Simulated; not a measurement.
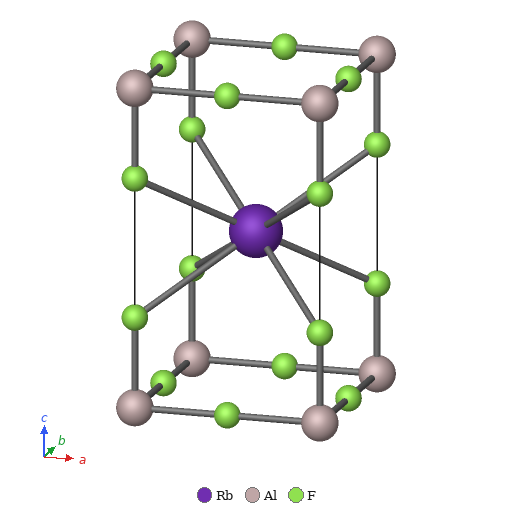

System: RbAlF₄, space group P4/mmm (No. 123). The picture shows the conventional cell.

Starting cell:
```
Rb Al F
1.0
     3.67040    0.00000    0.00000
     0.00000    3.67040    0.00000
     0.00000    0.00000    6.27702
Rb Al F
1 1 4
Direct
  0.50000 0.50000 0.50000
  0.00000 0.00000 0.00000
  0.50000 0.00000 0.00000
  0.00000 0.50000 0.00000
  0.00000 0.00000 0.28211
  0.00000 0.00000 0.71789
```

Method: perturbation theory at the zone centre of a relaxed insulator, optical modes (intensities summed over a level), dielectric tensors and Born charges, a negative frequency is imaginary, spin-unpolarised plane waves. Level: PBEsol.

periodic directions 3; potentials PAW; wave cutoff 420 eV; k mesh 6×6×4.

What does the calculation give for the infrared spectrum of the zone-centre phonons?

The strongest infrared line is at 313.9 cm⁻¹, followed by 582.4 (86 % of it), 654.9 (74 % of it) and 73.5 (10 % of it).

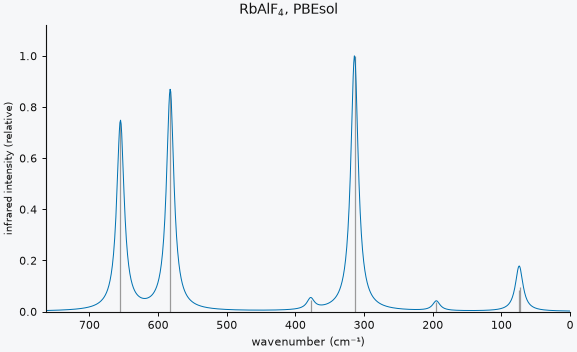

Lines are broadened by Lorentzians of 13 cm⁻¹ full width; the spectrum is scaled to its strongest line. These are zero-field (TO) frequencies; inactive modes don't show.

Run time: the PBEsol phonon run behind this took 64 s (wall time) on 2 threads of AMD EPYC 7R13 (Zen 3), with a peak memory of 1 GiB. Launch command: `dft run input.yaml --threads 2 --pin off --max-ram 18432MiB --backend cpu --events-out ev --progress --plain --runs-dir out`. The host was shared, so the time is rough. The program was a development build.
